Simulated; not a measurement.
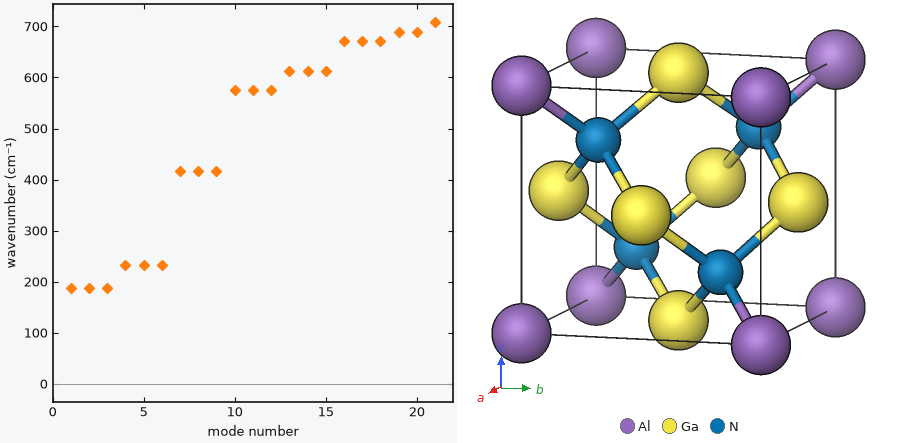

Caption: Zone-centre optical phonon frequencies (the three acoustic modes are left out) for AlGa₃N₄, space group P-43m (No. 215). The conventional cell is drawn beside the plot.

No frequency is imaginary, so the structure is stable to these displacements (zone-boundary modes weren't tested here). The highest mode lies at 708.5 cm⁻¹ (without the field of polar modes). The optical modes lie at 188.6 (×3), 233.0 (×3), 416.8 (×3), 575.3 (×3), 612.7 (×3), 671.7 (×3), 688.8 (×2), 708.5 cm⁻¹.

Method: harmonic phonon frequencies at the zone centre with atoms at rest in the given cell, without the long-range term of polar modes, the three translations left out, imaginary frequencies are negative; plane waves with PAW datasets, Γ-centred k mesh. Level: PBEsol, no spin polarisation.

- wave cutoff: 420 eV
- k mesh: 6×6×6
- occupations: fixed
- volume relative to the relaxed cell: 0.98
- phonon method: linear response

Starting cell:
```
CELL_PARAMETERS angstrom
4.43759 0.00000 0.00000
0.00000 4.43759 0.00000
0.00000 0.00000 4.43759
ATOMIC_POSITIONS crystal
Al 0.00000 0.00000 0.00000
Ga 0.50000 0.50000 0.00000
Ga 0.50000 0.00000 0.50000
Ga 0.00000 0.50000 0.50000
N 0.75505 0.75505 0.24495
N 0.75505 0.24495 0.75505
N 0.24495 0.75505 0.75505
N 0.24495 0.24495 0.24495
```

Keep in mind: response not fully shown to be converged on the k mesh.

Input file:
```
crystal:
  lattice:
    - [4.437587794, 0.0, 0.0]
    - [0.0, 4.437587794, 0.0]
    - [0.0, 0.0, 4.437587794]
  atoms:
    - { symbol: Al, position: [0.0, 0.0, 0.0] }
    - { symbol: Ga, position: [0.5, 0.5, 0.0] }
    - { symbol: Ga, position: [0.5, 0.0, 0.5] }
    - { symbol: Ga, position: [0.0, 0.5, 0.5] }
    - { symbol: "N", position: [0.7550522288, 0.7550522288, 0.2449477712] }
    - { symbol: "N", position: [0.7550522288, 0.2449477712, 0.7550522288] }
    - { symbol: "N", position: [0.2449477712, 0.7550522288, 0.7550522288] }
    - { symbol: "N", position: [0.2449477712, 0.2449477712, 0.2449477712] }
basis:
  ecutwfc: 420
kpoints:
  mp_grid: { grid: [6, 6, 6] }
hamiltonian:
  xc: pbesol
scf:
  occupations: { method: fixed }
output:
  eigenvalues: true
phonons:
  method: dfpt
  dielectric: true
  rigid_motions: translations
  eigenvectors: true
```

Command:
```bash
dft run input.yaml --threads 2 --pin off --max-ram 6144MiB --backend cpu --events-out ev --progress --plain --runs-dir out
```

Time and hardware: the PBEsol phonon run behind this took 2.1 min of wall time on 2 threads of Intel Xeon 6975P-C (Granite Rapids), with a peak memory of 1.9 GiB. The host was shared, and the program was a development build.
